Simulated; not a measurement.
BN

Input

```
crystal:
  lattice:
    - [1.813001, -1.813001, 0.0]
    - [1.813001, 0.0, -1.813001]
    - [7.252004, 7.252004, 7.252004]
  atoms:
    - { symbol: B, position: [0.6666666667, 0.6666666667, 0.1666666667] }
    - { symbol: B, position: [0.0, 0.0, 0.0] }
    - { symbol: B, position: [0.3333333333, 0.3333333333, 0.3333333333] }
    - { symbol: B, position: [0.6666666667, 0.6666666667, 0.6666666667] }
    - { symbol: B, position: [0.0, 0.0, 0.5] }
    - { symbol: B, position: [0.3333333333, 0.3333333333, 0.8333333333] }
    - { symbol: "N", position: [0.6666666667, 0.6666666667, 0.5416666667] }
    - { symbol: "N", position: [1.0, 1.0, 0.375] }
    - { symbol: "N", position: [0.3333333333, 0.3333333333, 0.7083333333] }
    - { symbol: "N", position: [0.6666666667, 0.6666666667, 0.0416666667] }
    - { symbol: "N", position: [0.0, 0.0, 0.875] }
    - { symbol: "N", position: [0.3333333333, 0.3333333333, 0.2083333333] }
basis:
  ecutwfc: 420
kpoints:
  mp_grid: { grid: [10, 10, 2] }
hamiltonian:
  xc: pbe
scf:
  occupations: { method: gaussian, width: 0.05 }
output:
  forces: true
  stress: true
  eigenvalues: true
  write_density: true
  write_potential: true
  elf: true
  volumetric_format: npy
```

Command:

```sh
dft run input.yaml --threads 2 --pin off --max-ram 5120MiB --backend cpu --events-out ev --progress --plain --runs-dir out
```

Space group F-43m; a cell that goes back to a database of computed crystals (as listed there, or changed since), not necessarily the ambient phase.

Theory: DFT PBE, scalar-relativistic, plane waves, PAW.

Question: What can the converged valence pseudo-density and electron localisation function tell about the bonding?

Answer: B–N (1.57 Å): the density is about 1.4 e/Å³ at the midpoint; the ELF peaks at about 0.95 between the atoms (a polar covalent bond).

Question: Does the calculation give a band gap?

Answer: It is gapped, with a Kohn–Sham gap of 4.5 eV on the k-point mesh, an upper bound to the gap of this method.

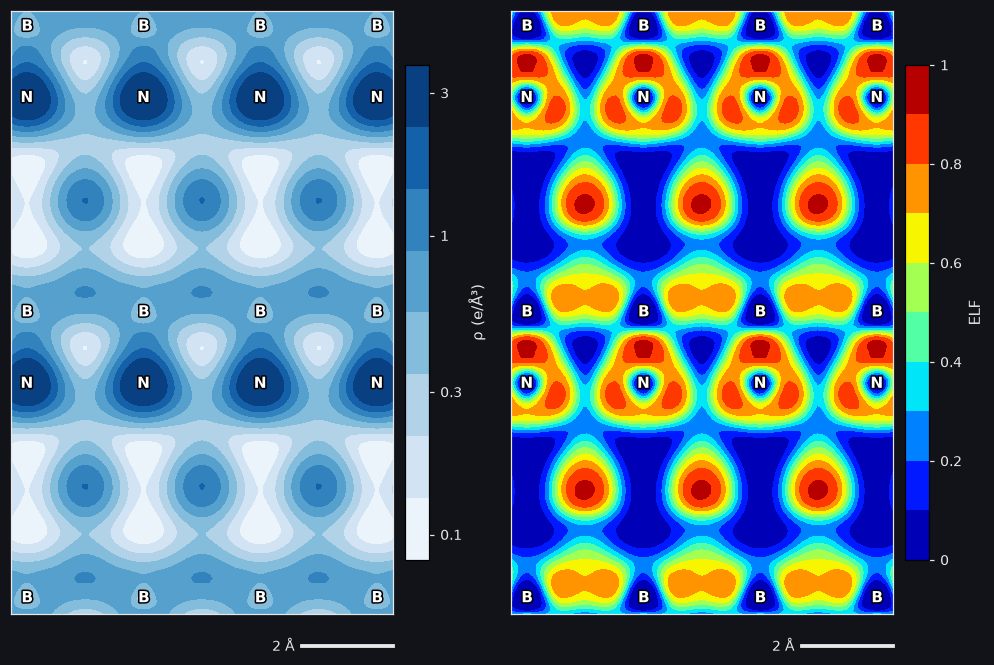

Computed valence pseudo-density and electron localisation function on the (010) plane of the calculation cell, in this order. Atoms just off the plane (B, 0.7 Å away and N, 0.7 Å away) can leave unmarked features too.

The density is the valence pseudo-density of a PAW calculation; it isn't the true density close to the nuclei.

A run of the PBE single point behind this (12 atoms in its input) took 2.8 s of wall time on 2 threads of AMD EPYC 7R43 (Zen 3), with a peak memory of 0.37 GiB. The host was shared, and the program was a development build.
